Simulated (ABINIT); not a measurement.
# Run report: TiO$_{2}$, band-structure run (part 3 of 3)

The same run, continued: TiO$_{2}$ (R-3m, 3 atoms in the cell); Kohn-Sham DFT of a periodic cell, LDA, JTH PAW LDA v2.0, no spin polarisation (ABINIT 10.8.3); cutoff 625.86 eV, 10×10×10 k-mesh, fermi-dirac of 0.05 eV. The structure derives from a Materials Project entry.

Geometry of the input (Å; fractional positions):
```
1.4973  0.8645  6.9815
-1.4973  0.8645  6.9815
0.0000  -1.7290  6.9815
Ti 0.0000  0.0000  0.0000
O  0.3795  0.3795  0.3795
O  0.6205  0.6205  0.6205
```

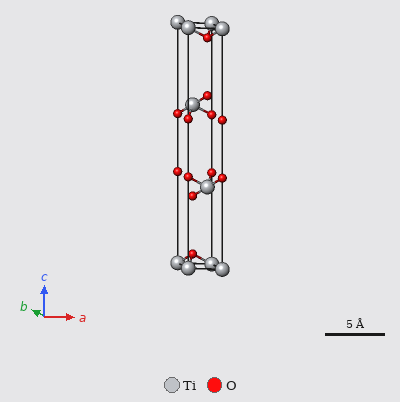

**Figure 1.** The structure as given in the input (ball-and-stick view of the cell 3 times as large as that of the calculation, set on its symmetry axes, seen slightly off an axis). An atom can appear more than once, as a periodic image.

Summary:

| quantity | value |
| --- | --- |
| outcome | converged |
| space group (tolerance 0.01 Å) | R-3m (166) |
| electrons treated | 24 |
| free energy | −2481.3607 eV |
| Fermi energy | −0.097 eV |
| gap on the k-point mesh | 2.61 eV |
| gap on the band path | 2.65 eV |
| pressure | −7.39 GPa |
| largest force (length of the vector) | 0.818 eV/Å |
| wall time | 7.7 min |
| peak memory | 0.39 GiB |

The cell is under a tension of 7.4 GPa at this level, so it is not at its equilibrium volume.

Hardware used: one thread of Intel Xeon 6975P-C (Granite Rapids). The host was shared with other jobs.
